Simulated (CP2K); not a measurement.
## Energy of GaN along an even scaling of the cell

System: GaN (2 atoms in the cell).
Method: Kohn-Sham DFT of a periodic cell, PBEsol, GTH-PBE with UZH-TZVP basis, no spin polarisation (CP2K 2026.2).

The 6 runs differ only in the geometry, by an even scaling of the cell at fixed fractional positions. The structure derives from a Materials Project entry.

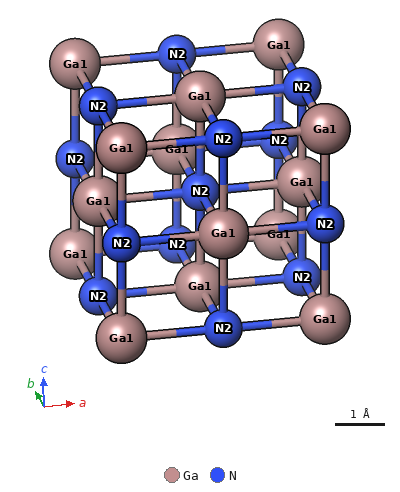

Figure 1. The structure of run 4 (ball-and-stick view of the cell 4 times as large as that of the calculation, set on its symmetry axes, seen at an oblique angle; atoms are numbered from 1 in the order of the input). An atom can appear more than once, as a periodic image.

**Input of run 4**
```
&GLOBAL
  PROJECT gan_eos
  RUN_TYPE ENERGY_FORCE
  PRINT_LEVEL LOW
&END GLOBAL
&FORCE_EVAL
  METHOD QS
  STRESS_TENSOR ANALYTICAL
  &DFT
    BASIS_SET_FILE_NAME BASIS_MOLOPT_UZH
    POTENTIAL_FILE_NAME POTENTIAL_UZH
    WFN_RESTART_FILE_NAME previous-RESTART.kp
    &MGRID
      CUTOFF 450
      REL_CUTOFF 60
      NGRIDS 4
    &END MGRID
    &QS
      METHOD GPW
      EPS_DEFAULT 1.0E-9
    &END QS
    &KPOINTS
      SCHEME MONKHORST-PACK 11 11 11
      GAMMA_CENTERED T
      SYMMETRY T
      SYMMETRY_BACKEND SPGLIB
    &END KPOINTS
    &SCF
      SCF_GUESS RESTART
      EPS_SCF 1.0E-6
      MAX_SCF 100
      ADDED_MOS 10
      CHOLESKY OFF
      EPS_EIGVAL 1.0E-7
      &DIAGONALIZATION ON
        ALGORITHM STANDARD
      &END DIAGONALIZATION
      &MIXING ON
        METHOD BROYDEN_MIXING
        ALPHA 0.4
        BETA 1.5
        NBUFFER 8
      &END MIXING
      &SMEAR ON
        METHOD FERMI_DIRAC
        ELECTRONIC_TEMPERATURE [K] 300.557
      &END SMEAR
    &END SCF
    &XC
      &XC_FUNCTIONAL
        &GGA_X_PBE_SOL
        &END GGA_X_PBE_SOL
        &GGA_C_PBE_SOL
        &END GGA_C_PBE_SOL
      &END XC_FUNCTIONAL
    &END XC
    &PRINT
      &KPOINTS ON
      &END KPOINTS
      &MULLIKEN ON
      &END MULLIKEN
      &MO ON
        ENERGIES T
        OCCUPATION_NUMBERS T
        &EACH
          QS_SCF 0
        &END EACH
        ADD_LAST NUMERIC
      &END MO
    &END PRINT
  &END DFT
  &SUBSYS
    &CELL
      ABC 3.0396767482 3.0396767482 3.0396767482
      ALPHA_BETA_GAMMA 59.9999999998 59.9999999997 59.9999999997
      PERIODIC XYZ
    &END CELL
    &COORD
      Ga  0.0000000000 0.0000000000 0.0000000000
      N   3.0396767482 1.7549581888 1.2409428360
    &END COORD
    &KIND Ga
      BASIS_SET TZVP-MOLOPT-PBE-GTH-q13
      POTENTIAL GTH-PBE-q13
    &END KIND
    &KIND N
      BASIS_SET TZVP-MOLOPT-PBE-GTH-q5
      POTENTIAL GTH-PBE-q5
    &END KIND
    &PRINT
      &ATOMIC_COORDINATES ON
      &END ATOMIC_COORDINATES
      &CELL ON
      &END CELL
      &SYMMETRY ON
      &END SYMMETRY
    &END PRINT
  &END SUBSYS
  &PRINT
    &FORCES ON
    &END FORCES
    &STRESS_TENSOR ON
    &END STRESS_TENSOR
  &END PRINT
&END FORCE_EVAL
```

Command:
```bash
OMP_NUM_THREADS=1 cp2k.psmp -i gan_eos.inp -o gan_eos.out
```

Lattice vectors (Å) and fractional positions of run 4:
```
   3.039677    0.000000    0.000000
   1.519838    2.632437    0.000000
   1.519838    0.877479    2.481886
Ga  0.000000  0.000000  0.000000
N   0.500000  0.500000  0.500000
```

Run 5 has the same physical settings and fractional positions; its lattice vectors (Å) are:
```
   3.059415    0.000000    0.000000
   1.529708    2.649532    0.000000
   1.529708    0.883177    2.498002
```

**Results, with one run withheld**

```csv
run,volume per atom (Å³),"free energy per atom, from the lowest run given (meV)",pressure (GPa),gap on the mesh (eV)
1,9.151,13.00,10.76,0.69
2,9.346,3.34,5.25,0.56
3,9.540,0.00,0.33,0.44
4,9.930,9.65,−7.94,0.21
5,10.124,?,?,?
6,10.319,37.00,−14.22,0.00
```

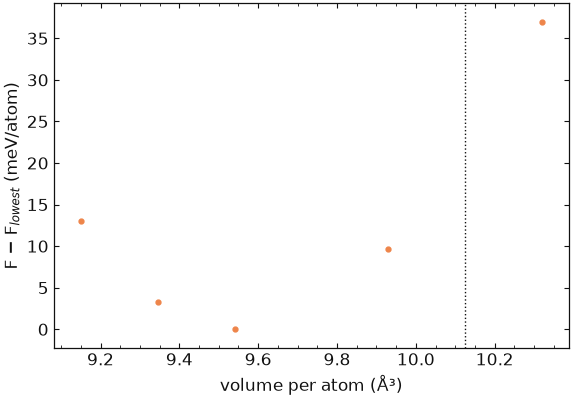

Figure 2. Free energy per atom of the runs given; the dotted line marks run 5.

What should run 5 give?

A cubic polynomial in V^(−2/3) (the Birch–Murnaghan form), fitted to the 5 runs given, misses them by at most 0.02 meV per atom. With x = V^(−2/3) − 0.22074 Å⁻², it reads F = 0.56521 − 828.56 x + 3.0374e+05 x² + 6.2774e+05 x³ (meV per atom). At run 5 it gives 21.33 meV per atom, and the run itself gives 21.42. The slope of the fit gives a pressure −dF/dV of −11.32 GPa there, and the run prints −11.34 GPa. The fit has its minimum at 9.554 Å³ per atom, where V d²F/dV² gives 225 GPa: the bulk modulus at this level, since symmetry fixes the shape and the positions. The gap on the mesh goes, without turning, from 0.69 eV in run 1 to 0.00 eV in run 6; run 5 has 0.10 eV. These are gaps of this functional on this mesh, which can miss the band edges; they aren't the measured gap.

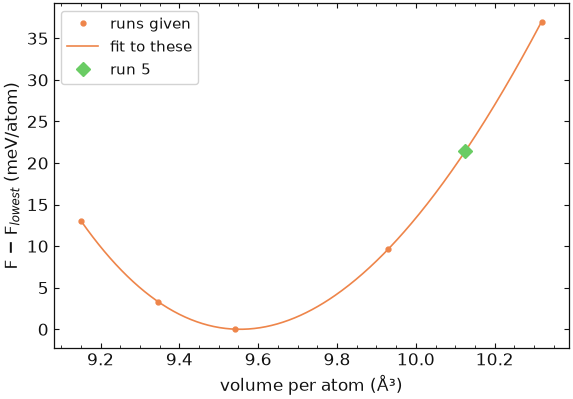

Figure 3. The fit and the withheld run.

**Some lines of the output (run 5)**
```
[...]
  Step     Update method      Time    Convergence         Total energy    Change
  Fermi energy:                                                 0.28669785105524
  Total energy:                                               -84.35845670078757
  Total energy (extrapolated to T->0):                        -84.35845108014981
 MO| E(Fermi):            0.286698 a.u.          7.801445 eV
 MO| Band gap:            0.210318 a.u.          5.723047 eV
 MO| Band gap:            0.176030 a.u.          4.790022 eV
 MO| Band gap:            0.137049 a.u.          3.729295 eV
 MO| Band gap:            0.108787 a.u.          2.960248 eV
 MO| Band gap:            0.124772 a.u.          3.395224 eV
 MO| Band gap:            0.155621 a.u.          4.234667 eV
 MO| Band gap:            0.182818 a.u.          4.974718 eV
 MO| Band gap:            0.208732 a.u.          5.679883 eV
 MO| Band gap:            0.205912 a.u.          5.603151 eV
```

Time and hardware: 6 timed runs behind this (PBEsol single point; inputs of 2 atoms) took 59 to 96 s of wall time each (median 77 s), on one thread of AMD EPYC 9R45 (Zen 5). The hosts were shared with other jobs.
